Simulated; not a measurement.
YB$_{6}$: several calculations on one system

**1. Relaxation**

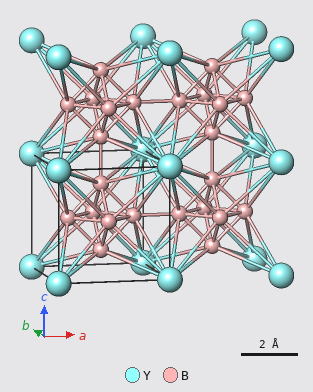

Crystalline YB₆ (set up in Pm-3m), before the relaxation. A ball-and-stick model of the cell of the calculation, repeated 2 × 1 × 2 with one cell outlined, seen slightly off an axis.

Case: the database's cell, atoms relaxed.

These are results of DFT r2SCAN, scalar-relativistic, plane waves, PAW, not measurements.

The input:
```yaml
crystal:
  lattice:
    - [4.113, 0.0, 0.0]
    - [0.0, 4.113, 0.0]
    - [0.0, 0.0, 4.113]
  atoms:
    - { symbol: "Y", position: [0.0, 0.0, 0.0] }
    - { symbol: B, position: [0.207, 0.5, 0.5] }
    - { symbol: B, position: [0.5, 0.207, 0.5] }
    - { symbol: B, position: [0.793, 0.5, 0.5] }
    - { symbol: B, position: [0.5, 0.793, 0.5] }
    - { symbol: B, position: [0.5, 0.5, 0.207] }
    - { symbol: B, position: [0.5, 0.5, 0.793] }
basis:
  ecutwfc: 500
kpoints:
  mp_grid: { grid: [10, 10, 10] }
hamiltonian:
  xc: r2scan
scf:
  occupations: { method: gaussian, width: 0.1 }
output:
  forces: true
  stress: true
  eigenvalues: true
relax:
  adjacent_minimum: "off"
  f_tol: 0.01
  max_steps: 40
```

Run as
```bash
dft run input.yaml --threads 2 --pin off --max-ram 5120MiB --backend cpu --events-out ev --progress --plain --runs-dir out
```

Where does the relaxation end?

The largest moves, 0.032 Å, are those of B2, B3, B4, B5, B6 and B7. B2 goes along −a. Y stays in place. The lattice vectors keep their values. Near-neighbour distances that change, for instance: B2–B4 1.703 → 1.638 Å, B2–B3 1.704 → 1.750 Å, Y1–B2 3.030 → 3.021 Å. The space group stays Pm-3m (No. 221). Over 4 accepted moves (5 points after the start) the energy falls by 0.212 eV per cell of the calculation. Largest force component: 2.2 eV/Å at the start, under 0.0001 eV/Å at the end. 1 step only repeated the SCF at the same geometry.

**2. Relaxation**

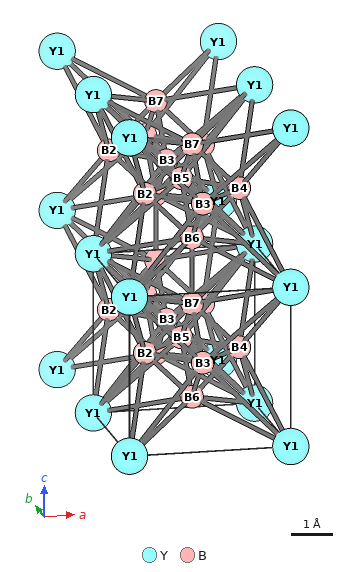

A crystal of YB6 (set up in Pm-3m) (coarse preliminary run), before the relaxation. A ball-and-stick model of the cell of the calculation, repeated 1 × 2 × 2 with one cell outlined, seen slightly off an axis.

Level of theory: DFT r2SCAN, scalar-relativistic, plane waves, PAW.

The input:
```yaml
crystal:
  lattice:
    - [4.113, 0.0, 0.0]
    - [0.0, 4.113, 0.0]
    - [0.0, 0.0, 4.113]
  atoms:
    - { symbol: "Y", position: [0.0, 0.0, 0.0] }
    - { symbol: B, position: [0.207, 0.5, 0.5] }
    - { symbol: B, position: [0.5, 0.207, 0.5] }
    - { symbol: B, position: [0.793, 0.5, 0.5] }
    - { symbol: B, position: [0.5, 0.793, 0.5] }
    - { symbol: B, position: [0.5, 0.5, 0.207] }
    - { symbol: B, position: [0.5, 0.5, 0.793] }
basis:
  ecutwfc: 500
kpoints:
  mp_grid: { grid: [6, 6, 6] }
hamiltonian:
  xc: r2scan
scf:
  occupations: { method: gaussian, width: 0.1 }
output:
  forces: true
  stress: true
  eigenvalues: true
relax:
  adjacent_minimum: "off"
  f_tol: 0.05
  max_steps: 80
  cell: { stress_tol: 0.5 }
```

Command:
```bash
dft run input.yaml --threads 2 --pin off --max-ram 5120MiB --backend cpu --events-out ev --progress --plain --runs-dir out
```

Predict the outcome.

Answer. The largest moves relative to the cell, 0.033 Å, are those of B2, B3, B4, B5, B6 and B7. B4 goes along +a. Y stays in place. The volume changes by −1.7 %, with a = b = c 4.113 → 4.090 Å (−0.6 %). Near-neighbour distances that change, for instance: B2–B4 1.703 → 1.628 Å, B2–B3 1.704 → 1.741 Å, Y1–B2 3.030 → 3.005 Å. The space group stays Pm-3m (No. 221). The energy falls by 31.3 meV per atom in 3 accepted moves (4 points after the start). Largest force component: 2.2 eV/Å at the start, 0.0059 eV/Å at the end. Pressure: −0.33 GPa at the start and −0.07 GPa at the end. The SCF was repeated once at an unchanged geometry on a basis and grid sized afresh for the cell, which shifted the energy by less than 0.05 meV per atom at most. The run took 12 s on 2 threads of Arm Neoverse V1 (shared host), peak memory 0.47 GiB.

**3. A change**

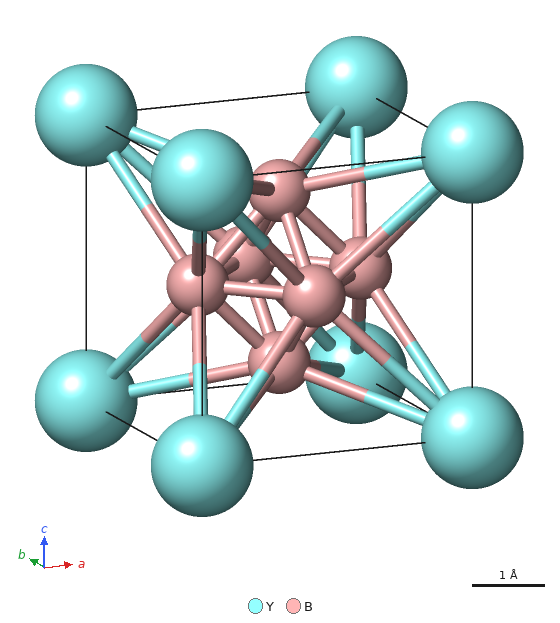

This is solid YB$_{6}$ (set up in Pm-3m). The picture is a ball-and-stick view of the cell of the calculation, seen slightly off an axis.

All numbers below come from DFT r2SCAN, scalar-relativistic, plane waves, PAW. Settings: plane-wave cutoff 500 eV; k-point mesh 10 × 10 × 10; occupations gaussian; smearing width 0.1 eV; no spin polarisation.

Now this is done to it. The volume is changed by +3.0 %. The atoms are relaxed in that cell.

### Predict the response.

Energy change: +4.7 meV per atom. Pressure: 0.0 GPa before, −5.0 GPa after. The drawn cell changes as follows: a = b = c 4.089 → 4.130 Å (+1.0 %); the volume changes by +3.0 %. No atom moves by more than 0.005 Å relative to the cell. Some distances before and after: B–Y 3.004 → 3.034 Å, B–B 1.627 → 1.646 Å, B–B 1.741 → 1.756 Å. The space group stays Pm-3m (No. 221).
